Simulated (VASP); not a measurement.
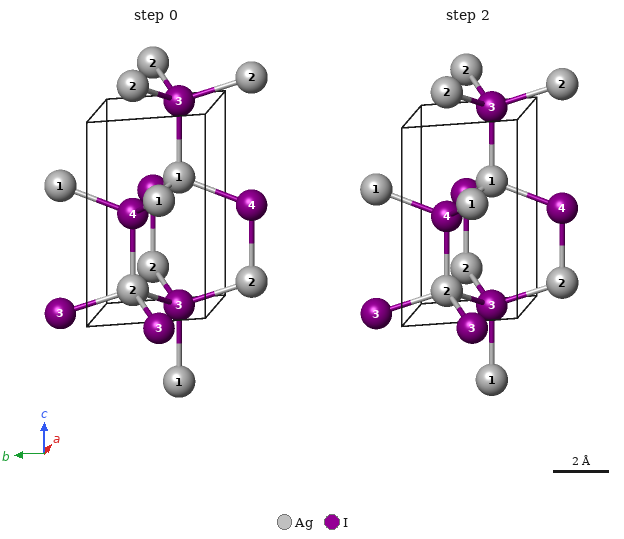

The structure of crystalline AgI (set up in P6_3mc) before (left) and after (right) a relaxation, at one scale.

The picture is a ball-and-stick view of the cell of the calculation, seen from a free direction.

The run lets cell and atoms move.

Method: Kohn-Sham DFT of a periodic cell, PBEsol, VASP PAW PBE potentials, recommended in VASP.

The input:
```
SYSTEM = AgI
PREC = Accurate
ENCUT = 600
EDIFF = 1E-7
ISMEAR = 0
SIGMA = 0.02
LREAL = .False.
LASPH = .True.
NELM = 100
ALGO = Fast
ISIF = 3
LWAVE = .False.
LCHARG = .False.
GGA = PS
IBRION = 2
NSW = 70
EDIFFG = -0.005
```

Command:
```bash
cat potpaw_PBE.64/Ag/POTCAR potpaw_PBE.64/I/POTCAR > POTCAR
mpirun -np 1 vasp_std > vasp.out
```

### Describe what moved and what it gained.

No atom moves by more than 0.005 Å relative to the cell. The drawn cell changes as follows: a = b 4.686 → 4.558 Å (−2.7 %), c 7.664 → 7.452 Å (−2.8 %); the volume changes by −8.0 %. Some distances before and after: Ag1–I3 2.872 → 2.793 Å. The space group stays P6_3mc (No. 186). The energy falls by 22.9 meV per atom in 2 geometry steps. The largest force component goes from 0.0062 to 0.0023 eV/Å. The pressure goes from −2.29 to 0.00 GPa.

Time and hardware: the PBEsol cell relaxation behind this (4 atoms in its input) took 2.5 min (wall time) on one MPI rank of Intel Xeon 6975P-C (Granite Rapids). The host was shared with other jobs.
